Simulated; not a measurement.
GaAs

Input

```
crystal:
  lattice:
    - [0.014775678, 2.7928096829, 2.8347309945]
    - [2.8944783312, -0.0428025444, 2.8923092169]
    - [2.8520537211, 2.8079632952, -0.0003779343]
  atoms:
    - { symbol: Ga, position: [-0.0197259101, 0.0107136174, 0.0209079871] }
    - { symbol: As, position: [0.7697259101, 0.7392863826, 0.7290920129] }
basis:
  ecutwfc: 500
kpoints:
  mp_grid: { grid: [8, 8, 8] }
hamiltonian:
  xc: r2scan
scf:
  occupations: { method: gaussian, width: 0.05 }
output:
  forces: true
  stress: true
  eigenvalues: true
  write_density: true
  write_potential: true
  elf: true
  volumetric_format: npy
relax:
  adjacent_minimum: "off"
  f_tol: 0.01
  max_steps: 80
  cell: { stress_tol: 0.1 }
```

Launched as:

```sh
dft run input.yaml --threads 2 --pin off --max-ram 5120MiB --backend cpu --events-out ev --progress --plain --runs-dir out
```

Below, planes, directions and counts refer to the conventional cell (a = 5.66 Å, b = 5.67 Å, c = 5.67 Å, α = 90.00°, β = 90.00°, γ = 90.00°).

The fields are those of the run's last geometry, not of the input's.

Space group F-43m; changed on purpose from its base cell (all atoms moved at random, sigma 0.1 A a component, cell strained at random, sigma 0.01; relaxed back).

Method: DFT r2SCAN, scalar-relativistic, plane waves, PAW.

Core electrons are frozen (PAW), and the valence fields are smoothed inside the atomic spheres.

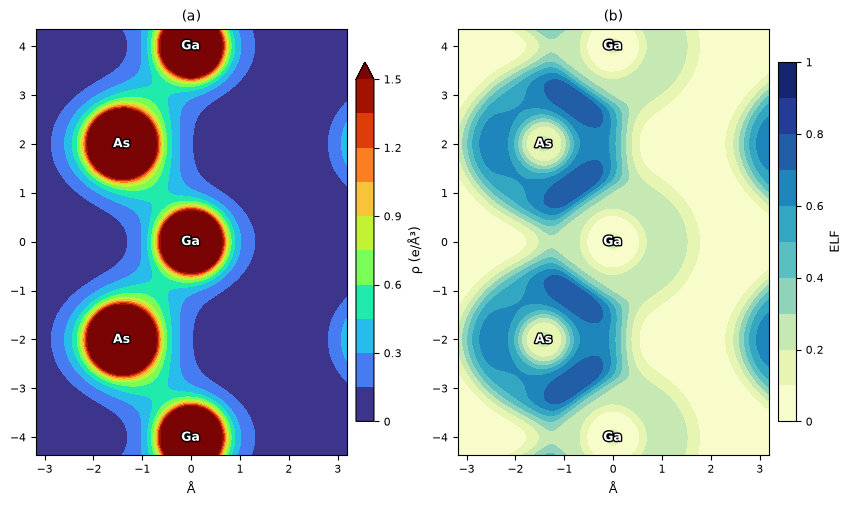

Figure 1. (a) valence pseudo-density; (b) ELF on the (011) plane of the conventional cell.

Question: Describe what can be read from this map.

Answer: Atoms in the plane: Ga and As.
Ga–As (2.45 Å): ρ is about 0.5 e/Å³ halfway; the ELF peaks at about 0.80 between the atoms (a shared electron pair).
Between the atoms the lowest density in this plane is 0.02 e/Å³.
The features right at Ga lie inside the PAW spheres, where the map follows smoothed inner orbitals and isn't to be read closely.

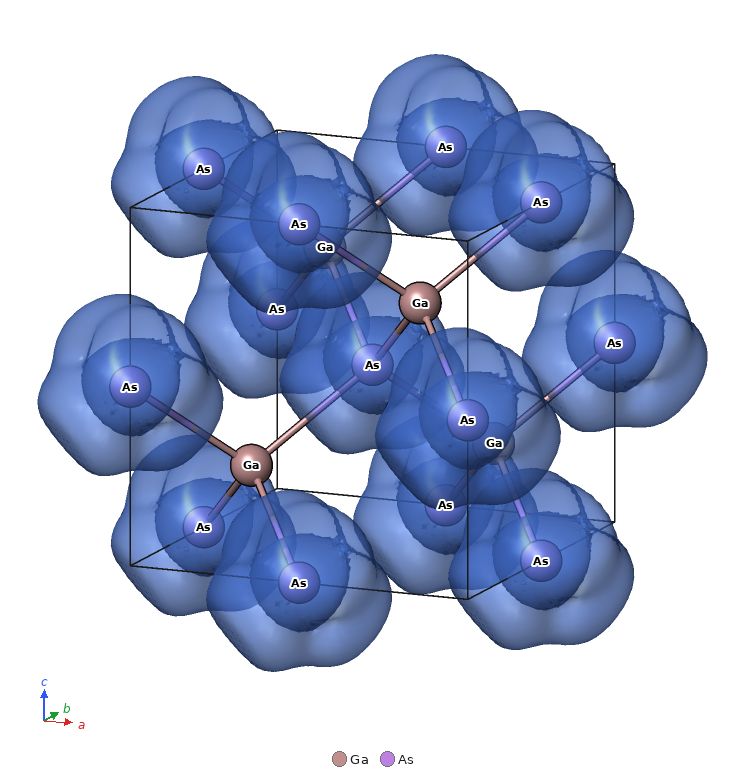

Figure 2. Isosurface of the electron localisation function at 0.6 (blue), seen slightly off an axis. Core shells and regions of very low density are left out. Sticks mark near contacts.

Question: Identify the bonds, lone pairs and shells in this picture.

Answer: At this value the surface marks out four regions on As in which the atom's valence shell and bonds are merged, counted in one cell of 8 atoms. Any copies at cell faces, edges or corners count once.

Question: Does the calculation make it a metal, or give it a gap?

Answer: It is gapped, with a Kohn–Sham gap of 0.96 eV on the k-point mesh (the band edges may lie off the mesh, which would make the gap smaller).

Time and hardware: the r2SCAN cell relaxation behind this (2 atoms in its input) took 2.2 min of wall time on 2 threads of Arm Neoverse V2, with a peak memory of 0.71 GiB. The host was shared, so the time is rough. The program was a development build.
